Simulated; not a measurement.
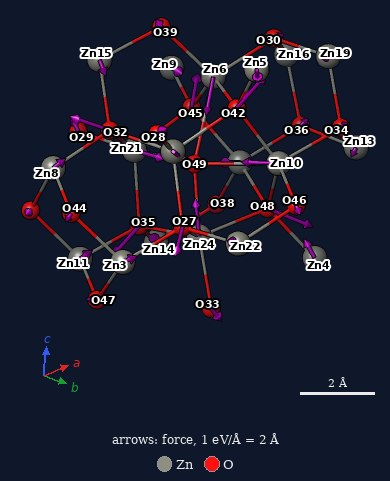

Starting geometry of a defect cell of composition Zn24O25 (cell charge −2) with the computed forces as purple arrows. Style: ball-and-stick. Shown: the atoms within 5.0 Å of the atom that moves most (axes of the cell of the calculation), from a free direction.

Case: O interstitial, charge -2, atoms relaxed at the host's cell.

The calculation used an electronic-structure code, DFT PBE, scalar-relativistic, plane waves, PAW. Set-up: plane-wave cutoff 420 eV; k-point mesh 2 × 2 × 2; occupations gaussian; smearing width 0.01 eV; mesh shifted by (0.5, 0.5, 0.5); no spin polarisation; atoms relaxed in a fixed cell; force threshold 0.025 eV/Å; at most 45 steps.

> Is this structure relaxed? If not, where do the atoms go?

It isn't relaxed: the largest force vector, on O atoms, is 0.72 eV/Å. The final displacements follow the starting forces only in part (cosine between the two patterns 0.58). The atom that moves furthest is an O atom (0.085 Å along [1 1 1]). By element the largest moves are O 0.085 Å, Zn 0.059 Å. The cell stays as it was. Near-neighbour distances that change, for instance: O–Zn 2.449 → 2.333 Å, O–Zn 2.130 → 2.183 Å, O–Zn 2.042 → 2.079 Å, O–Zn 2.031 → 2.056 Å. Among the angles between lasting bonds that change: O–Zn–O 130.3° → 136.9°, Zn–O–Zn 96.2° → 91.9°, Zn–O–Zn 121.7° → 125.6°. Over 3 accepted moves (4 points after the start) the energy falls by 0.186 eV per cell of the calculation. The largest force component goes from 0.56 to 0.021 eV/Å. 1 step only repeated the SCF at the same geometry.

Limits of the set-up: the periodic images lie only 8.4 Å apart, so the values are limited by the cell's size; the cell is charged, on a uniform background, and energies carry no finite-size correction.

Run time: the PBE relaxation behind this (49 atoms in its input) took 1.9 min of wall time on 4 threads of Arm Neoverse V1, with a peak memory of 1.8 GiB. The command was `dft run input.yaml --threads 4 --pin off --max-ram 6144MiB --backend cpu --events-out ev --progress --plain --runs-dir out`. The machine was shared with other jobs. The program was a development build.
